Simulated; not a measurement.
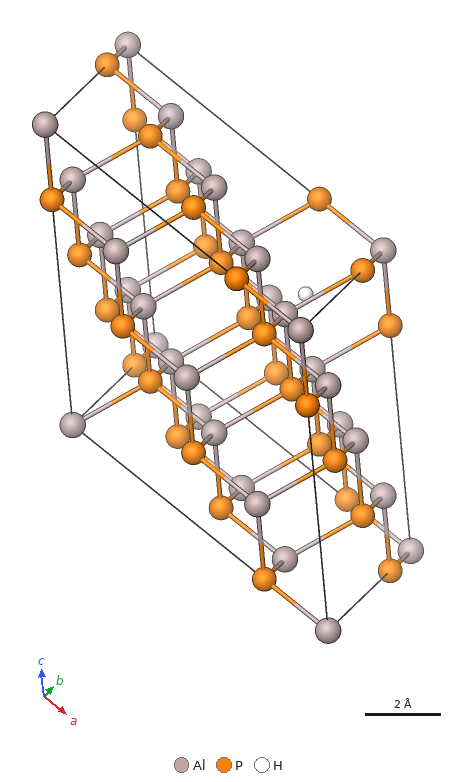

The starting structure (ball-and-stick view of the cell of the calculation, seen slightly off an axis).

# Geometry relaxation of Al16P16H (part 1 of 3)

Al16P16H (defect cell, 33 atoms in the cell), computed with DFT PBE, scalar-relativistic, plane waves, PAW, spin-polarised.

The structure derives from a Materials Project entry. It belongs to a series of runs on one base structure; here: H interstitial, charge +0, atoms relaxed at the host's cell.

**What the program printed**
```
Engine: dft, aarch64-unknown-linux-gnu
Pseudopotentials: kind: paw
Pseudopotential: Al, paw, valence charge 3, recommended cutoff 420 eV (normal), Al.paw
Pseudopotential: P, paw, valence charge 5, recommended cutoff 420 eV (normal), P.paw
Pseudopotential: H, paw, valence charge 1, recommended cutoff 420 eV (normal), H.paw
Functional definition: PBE
  parameter kappa = 0.804
  parameter beta = 0.06672455060314922
  exchange = pbe_x(kappa = kappa, mu = beta*pi^2/3)
  correlation = pbe_c(beta = beta)
Crystal: 33 atoms, lattice volume = 668.168 Å³
Basis set: ecut = 420 eV, 13067 PW (Γ), exchange–correlation on 128×128×128 points (8 copies of the dense FFT grid, shifted against one another)
Bands: 99, of which v1, the nominal top of the filled ones, is band 65 counted from 1 (64 counted from 0)
Symmetry: 24 space group operations
Space group: I-43m (ITA 217), of the structure as read, at distance tolerance 8.7e-5 Å
Magnetic group: BNS 217.78 (UNI 1580), of the structure as read, at distance tolerance 8.7e-5 Å
k-points: 2 of 8 (time reversal used)
Non-local potential: Al, projectors of the file, l = 0: 2, l = 1: 2, l = 2: 1
Non-local potential: P, projectors of the file, l = 0: 2, l = 1: 2, l = 2: 2
Non-local potential: H, projectors of the file, l = 0: 2, l = 1: 1
PAW form: soft (Blöchl's): semilocal exchange-correlation on the pseudo side does not see the compensation charge
PAW one-centre angular grid: Al, 110 points (default); XC on 64 Gauss nodes
PAW one-centre angular grid: P, 110 points (default); XC on 64 Gauss nodes
PAW one-centre angular grid: H, 110 points (default); XC on 64 Gauss nodes
Starting moments: Σ|m| = 1.001 μB on 11 of 33 sites
Initial wavefunctions: pseudopotential atomic-orbital guess
Functional: x = pbe(κ = 0.804, μ = 0.2195149727645171), c = pbe(β = 0.06672455060314922)
SCF iter   1: F=—  HF=-20730.042500 eV  |F-HF|=—  |Δ(HF+E_count)|=         —  Δρ=2.31e-2 (↑2.29e-2 ↓2.31e-2)  dr2=1.96e1  dr2_m=2.23e-2  M=0.500 μB ∫|m|=0.514 μB  β_m=0.30  ethr=3.10e-3  ⟨swp⟩=9.8  Hψ=2188  notcnv=0  defer=32
preconditioner: auto → Resta (q_TF=auto, 2.074 Å⁻¹)  ε∞=4.5  [insulator: Δε(μ)=0.170 eV  Ē_g=8.780 eV  σ=0.010 eV  W_gap=0.67  n_scr=86 (ndim 8)  ℏωp=16.3 eV  f_vac=0.000  D(μ)=38.57/eV (n_scr^D=380)  ε∞_Penn≈4.5]
spin=Collinear: Resta preconditioning applied to the charge; magnetization (m = ρ↑ − ρ↓) channel mixes plain (no charge-response kernel on spin).
SCF iter   2: F=—  HF=-20727.015013 eV  |F-HF|=—  |Δ(HF+E_count)|=    3.03e0  Δρ=1.67e-2 (↑1.67e-2 ↓1.63e-2)  dr2=9.04e0  dr2_m=5.58e-2  M=0.890 μB ∫|m|=0.893 μB  β_m=0.30  ethr=3.10e-3  ⟨swp⟩=3.0  Hψ=744  notcnv=0  defer=98
SCF iter   3: F=—  HF=-20724.866920 eV  |F-HF|=—  |Δ(HF+E_count)|=    2.15e0  Δρ=5.41e-3 (↑5.41e-3 ↓5.17e-3)  dr2=4.63e-1  dr2_m=4.23e-2  M=1.000 μB ∫|m|=1.006 μB  β_m=0.30  ethr=3.10e-3  ⟨swp⟩=3.0  Hψ=634  notcnv=0  defer=98
SCF iter   4: F=—  HF=-20724.876084 eV  |F-HF|=—  |Δ(HF+E_count)|=   9.16e-3  Δρ=2.49e-3 (↑2.34e-3 ↓2.49e-3)  dr2=3.70e-2  dr2_m=2.73e-2  M=1.000 μB ∫|m|=1.015 μB  β_m=0.30  ethr=3.59e-4  ⟨swp⟩=2.5  Hψ=658  notcnv=0  defer=98
SCF iter   5: F=—  HF=-20724.919411 eV  |F-HF|=—  |Δ(HF+E_count)|=   4.33e-2  Δρ=1.92e-3 (↑1.67e-3 ↓1.92e-3)  dr2=8.17e-3  dr2_m=1.76e-2  M=1.000 μB ∫|m|=1.026 μB  β_m=0.30  ethr=2.87e-5  ⟨swp⟩=2.5  Hψ=601  notcnv=0  defer=98
SCF iter   6: F=—  HF=-20724.944834 eV  |F-HF|=—  |Δ(HF+E_count)|=   2.54e-2  Δρ=1.51e-3 (↑1.51e-3 ↓1.28e-3)  dr2=1.12e-3  dr2_m=1.17e-2  M=1.000 μB ∫|m|=1.036 μB  β_m=0.30  ethr=6.33e-6  ⟨swp⟩=3.2  Hψ=639  notcnv=0  defer=98
SCF iter   7: F=—  HF=-20724.953447 eV  |F-HF|=—  |Δ(HF+E_count)|=   8.61e-3  Δρ=1.13e-3 (↑1.13e-3 ↓1.09e-3)  dr2=2.01e-4  dr2_m=7.45e-3  M=1.000 μB ∫|m|=1.045 μB  β_m=0.30  ethr=8.67e-7  ⟨swp⟩=3.0  Hψ=621  notcnv=0  defer=98
SCF iter   8: F=—  HF=-20724.959732 eV  |F-HF|=—  |Δ(HF+E_count)|=   6.28e-3  Δρ=8.88e-4 (↑8.80e-4 ↓8.88e-4)  dr2=2.09e-4  dr2_m=4.75e-3  M=1.000 μB ∫|m|=1.053 μB  β_m=0.30  ethr=1.56e-7  ⟨swp⟩=3.5  Hψ=760  notcnv=0  defer=98
Mixer restart at iter 8: flushing history
spin-set hold released at iteration 8 (site moments contracting): the magnetisation degrees of freedom join the quasi-Newton model from the next iteration; the mixer history was flushed
SCF iter   9: F=—  HF=-20724.963813 eV  |F-HF|=—  |Δ(HF+E_count)|=   4.08e-3  Δρ=7.26e-4 (↑6.87e-4 ↓7.26e-4)  dr2=2.66e-4  dr2_m=3.03e-3  M=1.000 μB ∫|m|=1.059 μB  β_m=0.55  ethr=1.56e-7  ⟨swp⟩=3.0  Hψ=797  notcnv=0  defer=98
SCF iter  10: F=—  HF=-20724.971139 eV  |F-HF|=—  |Δ(HF+E_count)|=   7.33e-3  Δρ=1.46e-4 (↑1.25e-4 ↓1.46e-4)  dr2=1.12e-4  dr2_m=9.88e-5  M=1.000 μB ∫|m|=1.082 μB  β_m=0.79  ethr=1.56e-7  ⟨swp⟩=4.2  Hψ=951  notcnv=0  defer=98
SCF iter  11: F=—  HF=-20724.971395 eV  |F-HF|=—  |Δ(HF+E_count)|=   2.57e-4  Δρ=1.83e-5 (↑1.83e-5 ↓1.39e-5)  dr2=3.98e-6  dr2_m=2.35e-7  M=1.000 μB ∫|m|=1.087 μB  β_m=0.89  ethr=8.68e-8  ⟨swp⟩=3.5  Hψ=792  notcnv=0  defer=98
SCF iter  12: F=-20724.971398 eV  HF=-20724.971398 eV  |F-HF|=6.24e-8  |Δ(HF+E_count)|=   2.62e-6  Δρ=3.50e-6 (↑3.25e-6 ↓3.50e-6)  dr2=2.94e-7  dr2_m=8.72e-9  M=1.000 μB ∫|m|=1.086 μB  ethr=3.09e-9  ⟨swp⟩=21.2  Hψ=3816  notcnv=0
SCF 1 converged in 12 iterations: F = -20724.971398 eV  dr2 = 2.94e-7
  greatest PAW one-centre occupation: 0.782 electrons in one spin orbital (limit 2), on the P atom at site 26 (counted from 0), in its partial waves of l = 0
relax step   1: F+E_penalty+E_count = -20724.97139800 eV  Δ(F+E_penalty+E_count) = +0.000e0 eV  max|allowed force component| = 1.447e-1 eV/Å  Δτ_max = 0.0000 Å  (12 SCF iters, dr2 threshold 1.56e-5 eV, accepted)
Initial density: handed on by an earlier stage of this run
Starting moments: Σ|m| = 1.001 μB on 11 of 33 sites; this step starts from the density that it was given
Initial wavefunctions: those handed on with the density
iter 1 solved again at ethr=9.81e-6 eV; its pass at ethr=3.10e-3 eV (dr2=1.27e-2 eV) is discarded
SCF iter   1: F=—  HF=-20725.002155 eV  |F-HF|=—  |Δ(HF+E_count)|=         —  Δρ=6.83e-4 (↑6.66e-4 ↓6.83e-4)  dr2=1.31e-2  dr2_m=1.85e-4  M=1.000 μB ∫|m|=1.086 μB  β_m=0.30  ethr=9.81e-6  ⟨swp⟩=3.2  Hψ=1276  notcnv=0  defer=110
preconditioner: auto → Resta (q_TF=auto, 2.074 Å⁻¹)  ε∞=4.7  [insulator: Δε(μ)=0.666 eV  Ē_g=8.481 eV  σ=0.010 eV  W_gap=1.00  n_scr=86 (ndim 8)  ℏωp=16.3 eV  f_vac=0.000  D(μ)=0.00/eV (n_scr^D=0)  ε∞_Penn≈4.7]
spin=Collinear: Resta preconditioning applied to the charge; magnetization (m = ρ↑ − ρ↓) channel mixes plain (no charge-response kernel on spin).
SCF iter   2: F=—  HF=-20725.001226 eV  |F-HF|=—  |Δ(HF+E_count)|=   9.29e-4  Δρ=5.14e-4 (↑4.91e-4 ↓5.14e-4)  dr2=6.65e-3  dr2_m=1.29e-4  M=1.000 μB ∫|m|=1.086 μB  β_m=0.65  ethr=9.81e-6  ⟨swp⟩=1.5  Hψ=288  notcnv=0  defer=110
SCF iter   3: F=—  HF=-20725.000732 eV  |F-HF|=—  |Δ(HF+E_count)|=   4.94e-4  Δρ=6.87e-5 (↑5.62e-5 ↓6.87e-5)  dr2=6.48e-5  dr2_m=1.25e-5  M=1.000 μB ∫|m|=1.085 μB  β_m=0.78  ethr=5.16e-6  ⟨swp⟩=3.0  Hψ=519  notcnv=0  defer=113
SCF iter   4: F=—  HF=-20725.000938 eV  |F-HF|=—  |Δ(HF+E_count)|=   2.06e-4  Δρ=1.98e-5 (↑1.94e-5 ↓1.98e-5)  dr2=5.51e-6  dr2_m=1.54e-6  M=1.000 μB ∫|m|=1.085 μB  β_m=0.89  ethr=5.02e-8  ⟨swp⟩=2.5  Hψ=576  notcnv=0  defer=110
iter 5 did not close the SCF: its close was put off for a magnetic moment that had not settled (scf_convergence_deferred on its scf_iter line)
SCF iter   5: F=-20725.000943 eV  HF=-20725.000943 eV  |F-HF|=7.13e-8  |Δ(HF+E_count)|=   4.79e-6  Δρ=5.91e-6 (↑5.91e-6 ↓4.94e-6)  dr2=5.84e-7  dr2_m=9.89e-8  M=1.000 μB ∫|m|=1.085 μB  β_m=0.94  ethr=1.01e-9  ⟨swp⟩=20.5  Hψ=3912  notcnv=0
SCF iter   6: F=-20725.000943 eV  HF=-20725.000943 eV  |F-HF|=5.32e-9  |Δ(HF+E_count)|=   3.60e-7  Δρ=7.19e-7 (↑7.19e-7 ↓5.65e-7)  dr2=1.15e-8  dr2_m=4.10e-10  M=1.000 μB ∫|m|=1.085 μB  ethr=4.53e-10  ⟨swp⟩=7.5  Hψ=2348  notcnv=0
SCF 2 converged in 6 iterations: F = -20725.000943 eV  dr2 = 1.15e-8
  greatest PAW one-centre occupation: 0.782 electrons in one spin orbital (limit 2), on the P atom at site 25 (counted from 0), in its partial waves of l = 0
relax step   2: F+E_penalty+E_count = -20725.00094342 eV  Δ(F+E_penalty+E_count) = -2.955e-2 eV  max|allowed force component| = 6.437e-2 eV/Å  Δτ_max = 0.0370 Å  (6 SCF iters, dr2 threshold 1.31e-6 eV, accepted)
SCF iter   1: F=—  HF=-20725.004216 eV  |F-HF|=—  |Δ(HF+E_count)|=         —  Δρ=1.59e-4 (↑1.40e-4 ↓1.59e-4)  dr2=6.26e-4  dr2_m=2.16e-5  M=1.000 μB ∫|m|=1.085 μB  β_m=0.30  ethr=4.95e-6  ⟨swp⟩=4.0  Hψ=962  notcnv=0  defer=110
preconditioner: auto → Resta (q_TF=auto, 2.074 Å⁻¹)  ε∞=4.7  [insulator: Δε(μ)=0.592 eV  Ē_g=8.476 eV  σ=0.010 eV  W_gap=1.00  n_scr=86 (ndim 8)  ℏωp=16.3 eV  f_vac=0.000  D(μ)=0.00/eV (n_scr^D=0)  ε∞_Penn≈4.7]
spin=Collinear: Resta preconditioning applied to the charge; magnetization (m = ρ↑ − ρ↓) channel mixes plain (no charge-response kernel on spin).
SCF iter   2: F=—  HF=-20725.004158 eV  |F-HF|=—  |Δ(HF+E_count)|=   5.76e-5  Δρ=1.16e-4 (↑9.98e-5 ↓1.16e-4)  dr2=2.87e-4  dr2_m=1.43e-5  M=1.000 μB ∫|m|=1.085 μB  β_m=0.63  ethr=4.85e-7  ⟨swp⟩=2.0  Hψ=502  notcnv=0  defer=110
SCF iter   3: F=—  HF=-20725.004168 eV  |F-HF|=—  |Δ(HF+E_count)|=   9.79e-6  Δρ=2.44e-5 (↑1.60e-5 ↓2.44e-5)  dr2=6.28e-6  dr2_m=1.38e-6  M=1.000 μB ∫|m|=1.085 μB  β_m=0.82  ethr=2.23e-7  ⟨swp⟩=2.0  Hψ=510  notcnv=0  defer=110
SCF iter   4: F=—  HF=-20725.004325 eV  |F-HF|=—  |Δ(HF+E_count)|=   1.57e-4  Δρ=5.92e-6 (↑5.92e-6 ↓4.96e-6)  dr2=3.62e-7  dr2_m=1.13e-7  M=1.000 μB ∫|m|=1.085 μB  β_m=0.85  ethr=4.87e-9  ⟨swp⟩=2.5  Hψ=546  notcnv=0  defer=110
iter 5 did not close the SCF: its close was put off for a magnetic moment that had not settled (scf_convergence_deferred on its scf_iter line)
SCF iter   5: F=-20725.004326 eV  HF=-20725.004326 eV  |F-HF|=1.01e-8  |Δ(HF+E_count)|=   3.43e-7  Δρ=1.67e-6 (↑1.67e-6 ↓1.20e-6)  dr2=3.80e-8  dr2_m=6.92e-9  M=1.000 μB ∫|m|=1.085 μB  β_m=0.93  ethr=7.75e-11  ⟨swp⟩=18.5  Hψ=3465  notcnv=0
SCF iter   6: F=-20725.004326 eV  HF=-20725.004326 eV  |F-HF|=1.08e-9  |Δ(HF+E_count)|=   2.91e-8  Δρ=3.21e-7 (↑3.21e-7 ↓2.50e-7)  dr2=3.46e-9  dr2_m=7.82e-11  M=1.000 μB ∫|m|=1.085 μB  ethr=2.94e-11  ⟨swp⟩=6.2  Hψ=2073  notcnv=0
SCF 3 converged in 6 iterations: F = -20725.004326 eV  dr2 = 3.46e-9
relax step   3: F+E_penalty+E_count = -20725.00432555 eV  Δ(F+E_penalty+E_count) = -3.382e-3 eV  max|allowed force component| = 5.657e-3 eV/Å  Δτ_max = 0.0113 Å  (6 SCF iters, accepted)
```

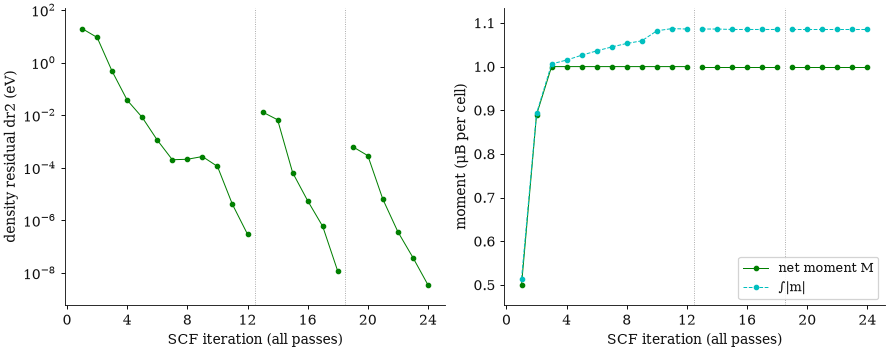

Convergence of the self-consistent field: density residual dr2 and magnetic moment against the SCF iteration. The dotted lines part the SCF passes of the relaxation: geometry steps, rejected trials and re-solves on a re-selected basis. The passes take 12, 6 and 6 iterations. The net moment goes from 0.5 to 1.0 μB per cell.

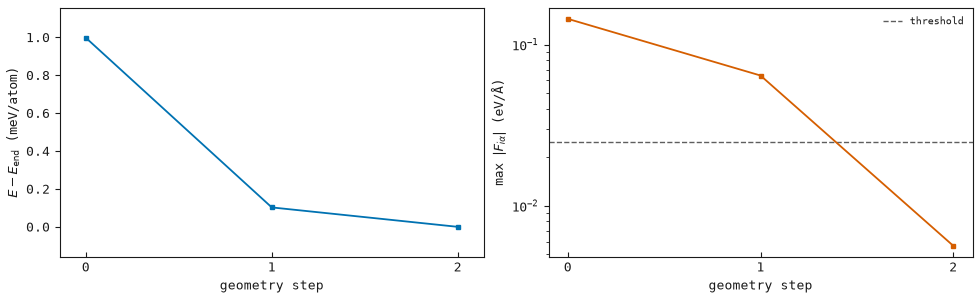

Progress of the relaxation, step by step (the first geometry is step 0 here and step 1 in the log).

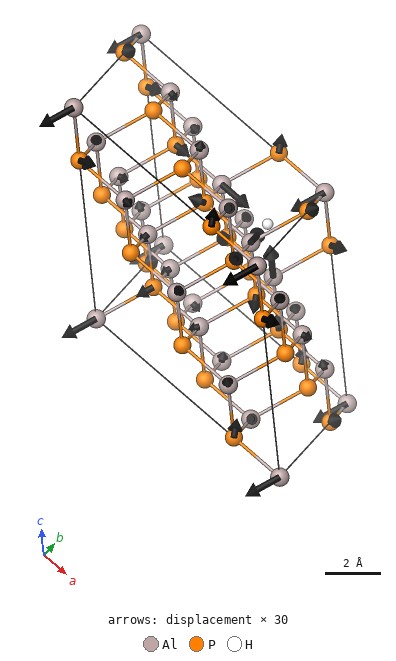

The starting structure with the displacements as black arrows, magnified 30 times (ball-and-stick view of the cell of the calculation, seen slightly off an axis). The largest moves, 0.048 Å, are those of Al9, Al10, Al11 and Al15. By element the largest moves are Al 0.048 Å, P 0.025 Å. H stays in place. The cell doesn't change. Among the contacts that change: Al10–P20 2.385 → 2.409 Å. Among the angles that change: Al11–P27–Al15 109.5° → 106.3°. Over 2 geometry steps the energy falls by 1.0 meV per atom. The largest force component goes from 0.14 to 0.0057 eV/Å. (Atoms are counted from 1 in the order of the input.)

```
SCF converged after 6 iterations
Magnetization: 1.0000 μB (65.0000 up, 64.0000 down)
Absolute magnetization: 1.0857 μB (∫|ρ↑−ρ↓|, with the PAW one-centre terms)
Spin contamination: 0.0042 ħ² per cell (⟨S²⟩ above its minimum at these occupations)
Per-site moments (μB) at R_I (Å): [(0.002986253535351828, 0.9826276731309834), (0.002986253535351848, 0.9826276731309838), (0.002986253535351863, 0.9826276731309838), (0.002986253535351872, 0.9826276731309838), (0.0029862535353518283, 0.9826276731309838), (0.0029862535353518695, 0.9826276731309838), (0.0029862535353518305, 0.9826276731309838), (0.0029862535353518175, 0.9826276731309838), (0.0040155914965403616, 0.9637619370958649), (0.0040155914965402766, 0.9637619370958641), (0.004015591496540301, 0.9637619370958641), (0.0029862535353518617, 0.9826276731309834), (0.0029862535353518136, 0.9826276731309838), (0.002986253535351865, 0.9826276731309838), (0.004015591496540281, 0.9637619370958641), (0.0029862535353518665, 0.9826276731309838), (0.005933204857655238, 0.9826276731309834), (0.005933204857655246, 0.9826276731309838), (0.024800914158243096, 0.9834155453154647), (0.008453644260365318, 0.9836315657231398), (0.0248009141582431, 0.9834155453154647), (0.024800914158243082, 0.9834155453154644), (0.008453644260365385, 0.9836315657231398), (0.005933204857655242, 0.9826276731309834), (0.024800914158243047, 0.9834155453154647), (0.02480091415824306, 0.9834155453154644), (0.02480091415824303, 0.9834155453154642), (0.008453644260365316, 0.9836315657231403), (0.005933204857655268, 0.9826276731309838), (0.005933204857655238, 0.9826276731309838), (0.008453644260365305, 0.9836315657231398), (0.005933204857655246, 0.9826276731309838), (0.42236149683882734, 0.9637619370958641)]
Free energy (F): -20725.004326 eV
Harris-Foulkes:  -20725.004326 eV  (|F-HF|=1.08e-9)
Internal energy: -20725.004326 eV  (E = F + TS)
```

Timing: a run of the PBE relaxation behind this (33 atoms in its input) took 45 s (wall time) on 4 threads of Arm Neoverse V1, with a peak memory of 1.5 GiB. The command was `dft run input.yaml --threads 4 --pin off --max-ram 6144MiB --backend cpu --events-out ev --progress --plain --runs-dir out`. The machine was shared, and the program was a development build.
